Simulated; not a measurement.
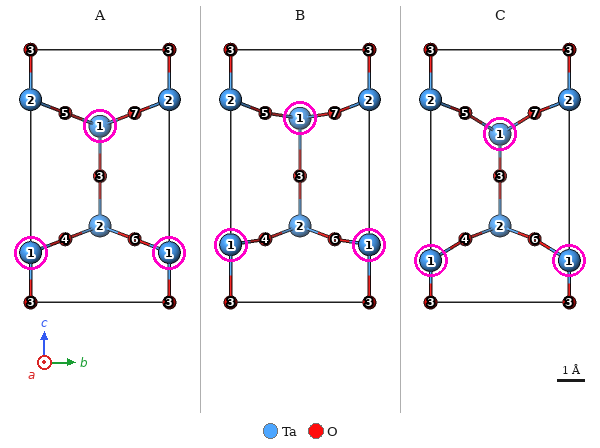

A crystal of Ta₂O₅ (I4/mmm): Ta1 (one in each cell of 7 atoms) is moved towards the nearest copy of atom 2 (Ta) at 3.768 Å, all else fixed. The picture is a ball-and-stick view of the conventional cell (2 times the calculation's cell), seen along the a axis. The ringed atoms are those of the scanned coordinate.  Lengths and directions refer to the drawn axes.

Computed with DFT r2SCAN, scalar-relativistic, plane waves, PAW. (plane-wave cutoff 500 eV; k-point mesh 8 × 8 × 8; occupations gaussian; smearing width 0.05 eV; no spin polarisation). Energies (free energies at the smearing named) are counted from the relaxed crystal.

Order these geometries by energy, lowest first.

Lowest first: A (the displacement 0.00 Å, 0.00 eV/cell), B (the displacement −0.30 Å, 1.16 eV/cell), C (the displacement 0.30 Å, 2.78 eV/cell). Over the whole scan: the lowest computed point lies at the displacement 0.00 Å (0.00 eV/cell). The curvature at zero is about 41 eV/Å². The well is lopsided: at ±0.3000 Å the energy is 2.4 times higher on the positive side. At the highest point the shortest interatomic distance is 1.58 Å, against 1.88 Å in the reference. The distortion takes the space group from I4/mmm to I4mm.

Time and hardware: 10 of the runs behind this (r2SCAN single point; inputs of 7 atoms) took 11 to 65 s of wall time each (median 11 s), on 2 threads of AMD EPYC (Zen 3) or Intel Xeon 6975P-C (Granite Rapids). The hosts were shared, so the times are rough. The program was a development build.
